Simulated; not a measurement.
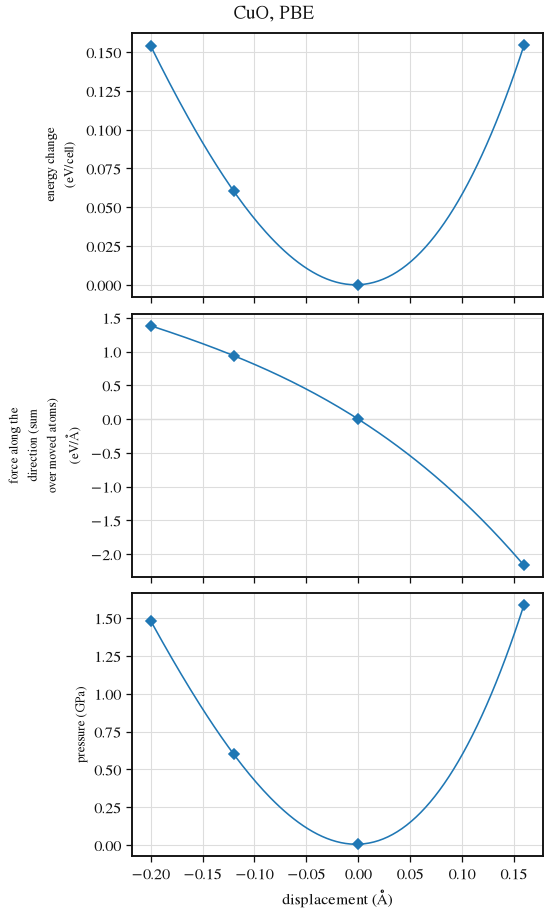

How it was computed, with an electronic-structure code: one atom of a crystal moved along a line, all else fixed, by plane-wave density functional theory with PAW datasets, free energies less that of the undisturbed cell, pressure positive in compression; scalar-relativistic. Level: PBE, no spin polarisation.

```csv
setting,value
wave cutoff,420 eV
k mesh,16×16×10
occupations,Gaussian
smearing width,0.15 eV
k shift,"(0, 0, 0) (mesh steps)"
start,relaxed
moved atom,3
direction,"(-0.5318, 0.5333, -0.6579) (Cartesian unit vector)"
```

The given structure:
```yaml
crystal:
  lattice:
    - [2.08215, -2.08794, 0.00000]
    - [2.08215, 2.08794, 0.00000]
    - [0.00000, 0.00000, 5.15126]
  atoms:
    - { symbol: Cu, position: [0.00000, 0.50000, 0.00000] }
    - { symbol: Cu, position: [0.50000, 0.00000, 0.50000] }
    - { symbol: O, position: [0.50000, 0.50000, 0.25000] }
    - { symbol: O, position: [0.50000, 0.50000, 0.75000] }
```

**Figure.** Energy change, force along the direction (sum over moved atoms) and pressure against displacement for CuO, space group Cccm (No. 66).

The energy rises on both sides of the starting structure, which is therefore the lowest of these points. The energy change is 0.1540 eV/cell at displacement −0.20 Å and 0.1546 eV/cell at 0.16 Å; the lowest computed point is at displacement 0.00 Å (0.0000 eV/cell). The force along the direction (sum over moved atoms) falls from 1.38 eV/Å at displacement −0.20 Å to −2.17 eV/Å at 0.16 Å, and changes sign near 0.00 Å. The pressure goes from 1.482 GPa at displacement −0.20 Å to 1.590 GPa at 0.16 Å, not monotonically, with a low of 0.006 GPa at 0.00 Å.

Keep in mind: no spin polarisation, a magnetic state may lie lower.

Cost: 4 of the runs behind this (PBE single point; inputs of 4 atoms) needed 25 s to 2.3 min of wall time each, on one thread of Arm Neoverse V1. Launch command: `dft run input.yaml --threads 1 --pin off --max-ram 2560MiB --backend cpu --events-out ev --progress --plain --runs-dir out`. The hosts were shared, so the times are rough. The program was a development build.
